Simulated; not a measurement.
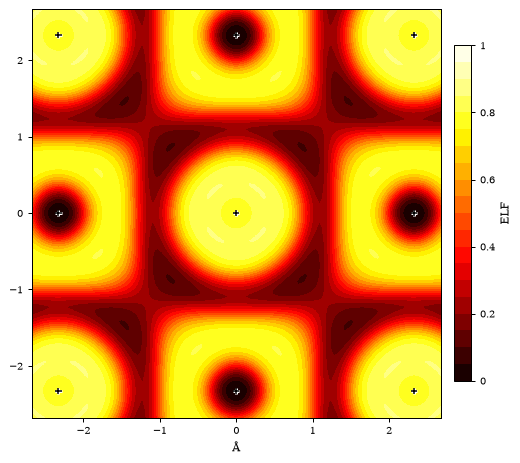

The ELF on a plane through atoms (crosses mark nuclei in the plane).

These are results of DFT PBE, scalar-relativistic, plane waves, PAW, not measurements.

Candidates:
A. WC (slab), a = 2.92 Å, b = 4.08 Å, c = 24.77 Å, α = 90.00°, β = 90.00°, γ = 110.98°. 
B. HfC, a = 4.65 Å, b = 4.65 Å, c = 4.65 Å, α = 90.00°, β = 90.00°, γ = 90.00°. Space group Fm-3m; a generated structure, not necessarily the stable one; built by placing these elements on a known structure type.
C. LaHg (slab), a = 3.91 Å, b = 8.75 Å, c = 24.63 Å, α = 90.00°, β = 90.00°, γ = 90.00°. Built by placing these elements on a known structure type.

Q: Which system is this?

A: Candidate B: HfC on the (001) plane of the conventional cell, which holds Hf and C. Hf–C (2.33 Å): the ELF peaks at about 0.80 in the valence shell of C, 0.7 Å from its nucleus, and is about 0.25 at the midpoint: no shared electron pair shows on this line.

Wall times: PBE single point (2 atoms), 11 s on 2 threads; PBE relaxation (2 runs, 12 atoms), 8.4 to 11 min each on 2 to 4 threads. They ran on Arm Neoverse V1. This isn't a like-for-like benchmark. The hosts were shared, and the program was a development build.
